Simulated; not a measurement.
# CdO (Monteponite) (Fm-3m): reference runs

How does CdO (Monteponite) come out in PBEsol? The cell is run as given.

Everything below comes from runs of the program. Logs are shortened: lines on timing, memory, paths and dates and some standing lists are left out, and cuts for length are marked.

## (1) The structure

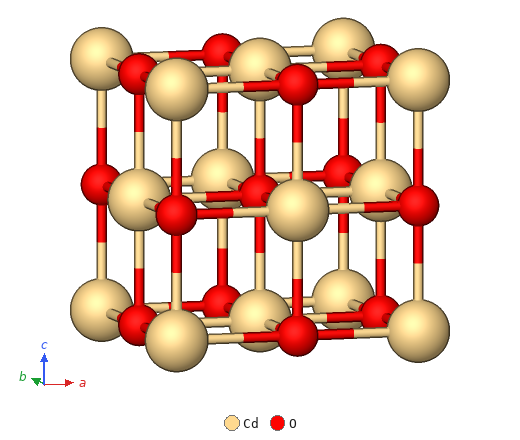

The structure, seen slightly off an axis (cadmium orange, oxygen red).

## (2) Single point, PBEsol

input.yaml reads:

```yaml
crystal:
  lattice:
    - [0.0, 2.3495, 2.3495]
    - [2.3495, 0.0, 2.3495]
    - [2.3495, 2.3495, 0.0]
  atoms:
    - { symbol: Cd, position: [0.0, 0.0, 0.0] }
    - { symbol: O, position: [0.5, 0.5, 0.5] }
hamiltonian:
  xc: pbesol
  pseudopotentials: { kind: paw }
kpoints:
  mp_grid: { grid: [10, 10, 10] }
scf:
  occupations: { method: fermi_dirac, width: 0.05 }
output:
  forces: true
  stress: true
  eigenvalues: true
```

Potentials or basis: built-in PAW.

Run with:

```
$ dft run input.yaml --threads 2 --pin off --max-ram 5632MiB --backend cpu --events-out ev --progress --plain --runs-dir out
```

Output:

```text
Warning: RAYON_NUM_THREADS=2 ignored (pool sized by the plan → 2); use --threads N
Engine: dft, x86_64-unknown-linux-gnu
Pseudopotentials: kind: paw
Pseudopotential: Cd, paw, valence charge 20, recommended cutoff 420 eV (normal), Cd.paw
Pseudopotential: O, paw, valence charge 6, recommended cutoff 420 eV (normal), O.paw
Functional definition: PBEsol
  exchange = pbesol_x
  correlation = pbesol_c
Crystal: 2 atoms, lattice volume = 25.939 Å³
Basis set: ecut = 420 eV, 531 PW (Γ), exchange–correlation on 48×48×48 points (8 copies of the dense FFT grid, shifted against one another)
Bands: 17, of which v1, the nominal top of the filled ones, is band 13 counted from 1 (12 counted from 0)
Symmetry: 48 space group operations
Space group: Fm-3m (ITA 225), of the structure as read, at distance tolerance 3.0e-5 Å
k-points: 47 of 1000
Non-local potential: Cd, projectors of the file, l = 0: 3, l = 1: 2, l = 2: 2, l = 3: 1
Non-local potential: O, projectors of the file, l = 0: 2, l = 1: 2, l = 2: 1
PAW form: soft (Blöchl's): semilocal exchange-correlation on the pseudo side does not see the compensation charge
PAW frozen core: Cd, regenerated for the run's functional, and the local potential with it (the file was generated under x = pbe(κ = 0.804, μ = 0.2195149727645171), c = pbe(β = 0.06672455060314922))
PAW frozen core: O, regenerated for the run's functional, and the local potential with it (the file was generated under x = pbe(κ = 0.804, μ = 0.2195149727645171), c = pbe(β = 0.06672455060314922))
PAW one-centre angular grid: Cd, 590 points (default); XC on 64 Gauss nodes
PAW one-centre angular grid: O, 110 points (default); XC on 64 Gauss nodes
Initial density: superposition of atomic densities (neutral atoms: chi_scale 0, normalization atom), corrected by the library's trained network
Initial wavefunctions: pseudopotential atomic-orbital guess
Functional: x = pbesol(κ = 0.804, μ = 0.12345679012345678), c = pbesol(β = 0.046)
SCF iter   1: F=—  HF=-8744.499696 eV  |F-HF|=—  |Δ(HF+E_count)|=         —  Δρ=1.62e-2  dr2=5.78e-2  ethr=1.77e-3  ⟨swp⟩=5.3  Hψ=3574  notcnv=0
preconditioner: auto → none  [insulator: Δε(μ)=0.431 eV  Ē_g=15.240 eV  σ=0.050 eV  W_gap=0.96  n_scr=14 (ndim 8)  ℏωp=30.9 eV  f_vac=0.000  D(μ)=0.04/eV (n_scr^D=0)  ε∞_Penn≈5.1]
SCF iter   2: F=—  HF=-8744.486819 eV  |F-HF|=—  |Δ(HF+E_count)|=   1.29e-2  Δρ=5.52e-3  dr2=8.49e-3  ethr=2.22e-4  ⟨swp⟩=2.0  Hψ=1361  notcnv=0
SCF iter   3: F=—  HF=-8744.484934 eV  |F-HF|=—  |Δ(HF+E_count)|=   1.89e-3  Δρ=1.50e-3  dr2=3.61e-4  ethr=3.26e-5  ⟨swp⟩=2.1  Hψ=1088  notcnv=0
SCF iter   4: F=—  HF=-8744.484820 eV  |F-HF|=—  |Δ(HF+E_count)|=   1.14e-4  Δρ=4.03e-4  dr2=2.12e-5  ethr=1.39e-6  ⟨swp⟩=2.7  Hψ=1525  notcnv=0
SCF iter   5: F=—  HF=-8744.484810 eV  |F-HF|=—  |Δ(HF+E_count)|=   9.46e-6  Δρ=2.44e-5  dr2=6.47e-8  ethr=8.15e-8  ⟨swp⟩=2.1  Hψ=1212  notcnv=0
SCF iter   6: F=-8744.484810 eV  HF=-8744.484810 eV  |F-HF|=7.86e-10  |Δ(HF+E_count)|=   3.52e-8  Δρ=4.63e-6  dr2=3.28e-9  ethr=2.49e-10  ⟨swp⟩=2.0  Hψ=2820  notcnv=0
SCF 1 converged in 6 iterations: F = -8744.484810 eV  dr2 = 3.28e-9
SCF converged after 6 iterations
Free energy (F): -8744.484810 eV
Harris-Foulkes:  -8744.484810 eV  (|F-HF|=7.86e-10)
Internal energy: -8744.484272 eV  (E = F + TS)
E sigma→0 (E₀):  -8744.484541 eV
Entropy (-TS):   -0.000538 eV (-0.269 meV/atom)
Fermi energy:    12.702223 eV
--- Per-component energies (eV) ---
  E_band       = -354.640636
  E_kinetic    = 678.725007
  E_local      = -3034.615480  (includes V_loc(G=0)·N_el)
  E_nonlocal   = 87.223132
  E_hartree    = 1402.968125
  E_xc         = -247.762439
  E_vxc        = -313.843963  (∫ρ·V_xc dr)
  E_paw        = -4167.802166  (= ΣΔE_a)
  E_vpaw       = -578.069667  (= ΣTr[D̂ρ^β])
  E_aug_tail   = 0.002373  (compensation charges beyond the density's cutoff)
  E_ewald      = -3463.600073
  E_core_change = 0.377248  (= ΣΔE_core)
  E_smearing   = -0.000538  (= −TS)
  E_closure    = -0.000000  (closes the sum)
  Σ components = -8744.484810   (vs F -8744.484810, Δ=0.00e0)
--- Forces (eV/Å), atoms counted from 1 ---
  atom   1  Cd    -0.00000000     0.00000000     0.00000000
  atom   2  O      0.00000000    -0.00000000     0.00000000
  max |Σ_I F_I| component: 1.71e-29 eV/Å
--- Stress (GPa, compression-positive) ---
       -0.798499       0.000000       0.000000
       -0.000000      -0.798499       0.000000
       -0.000000       0.000000      -0.798499
  P = ⅓ Tr σ = -0.7985 GPa (-7.985 kbar)
--- Band table (eV; the first three rows and the last of 47) ---
  k-point 0: bands = ["-87.7187", "-48.8374", "-48.8374", "-48.8374", "-4.7774", "5.8826", "5.8826", "5.8826", "6.1853", "6.1853", "11.1455", "11.1455", "11.1455", "12.0246", "26.8389", "29.4265", "29.4265"]
  k-point 1: bands = ["-87.7186", "-48.8390", "-48.8376", "-48.8376", "-4.7066", "5.8396", "5.8985", "5.8985", "6.1159", "6.1159", "10.2502", "11.2902", "11.2902", "13.0671", "25.8327", "28.5817", "28.5817"]
  k-point 2: bands = ["-87.7183", "-48.8432", "-48.8383", "-48.8383", "-4.5150", "5.6757", "5.7723", "5.7723", "6.1256", "6.1256", "9.3386", "11.6522", "11.6522", "14.4408", "23.6565", "27.0354", "27.0354"]
  k-point 46: bands = ["-87.7173", "-48.8501", "-48.8473", "-48.8442", "-4.0172", "5.6095", "5.7401", "5.9059", "6.5897", "6.7954", "9.1899", "9.7586", "10.6050", "18.1885", "21.1243", "21.6407", "23.4805"]
```

Run time: 2.1 s. Hardware: 2 threads of AMD EPYC 7R43 (Zen 3), shared host; peak memory 0.34 GiB.

What came out:

| Item | Value |
| --- | --- |
| Free energy | -8744.4848 eV |
| Pressure | -0.8 GPa |
| Band gap on the k mesh | none (metal or under the smearing width) |

Levels at points of the mesh, in eV from the Fermi level:
| k point | band 11 | band 12 | band 13 | band 14 | band 15 | band 16 |
| --- | --- | --- | --- | --- | --- | --- |
| (0.00, 0.00, 0.00) | -1.56 | -1.56 | -1.56 | -0.68 | 14.14 | 16.72 |
| (0.00, 0.00, -0.50) | -3.99 | -0.16 | -0.16 | 4.12 | 7.09 | 11.57 |
| (0.00, -0.50, -0.50) | -4.57 | -2.53 | -2.53 | 3.63 | 8.24 | 10.91 |

Caveat: the pressure holds a Pulay correction of +0.5 GPa for the finite cutoff; the PAW data sets come from PBE, with cores solved anew for the run's functional, which leaves a small shift of forces and pressure; this crystal is a semiconductor, whose small gap the functional closes, so the metal is an error of the method.
